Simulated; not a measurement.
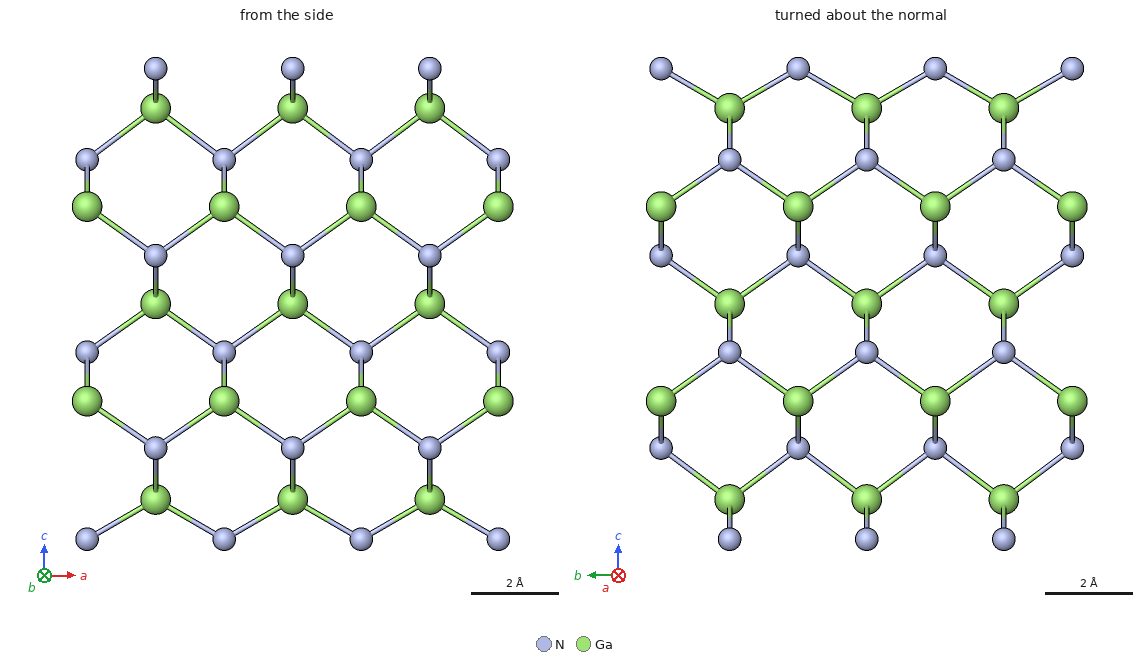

A ball-and-stick picture of a periodic slab, seen from the side and turned about the normal. The surface normal points up in side views; the vacuum is left out. 3×3 cells are drawn in the plane, with atoms at the edges repeated.

The cell holds 5 Ga, 6 N. The slab was cut from bulk GaN (F-43m).

Question: What do the upper and lower surfaces expose?

Answer: The top face ends in N, the bottom face in N. The two faces are alike.

Question: What is its extent along the surface normal?

Answer: About 11 Å from the lowest to the highest atom.

Question: Go down through the slab and list the planes.

Answer: Eleven planes: N / Ga / N / Ga / N / Ga / N / Ga / N / Ga / N.

Question: Which lattice plane is parallel to the surface?

Answer: (1 0 0).

Its origin is a structure based on an entry of the Materials Project, from which, or from its relaxed cell, a slab was cut. The atoms were relaxed in a fixed cell with the program, DFT PBEsol, scalar-relativistic, plane waves, PAW.

Timing: the PBEsol relaxation behind this (11 atoms in its input) took 14 min on one thread of Intel Xeon at 2.5 GHz (Skylake/Cascade Lake), with a peak memory of 0.64 GiB. The host was shared with other jobs. The program was a development build.
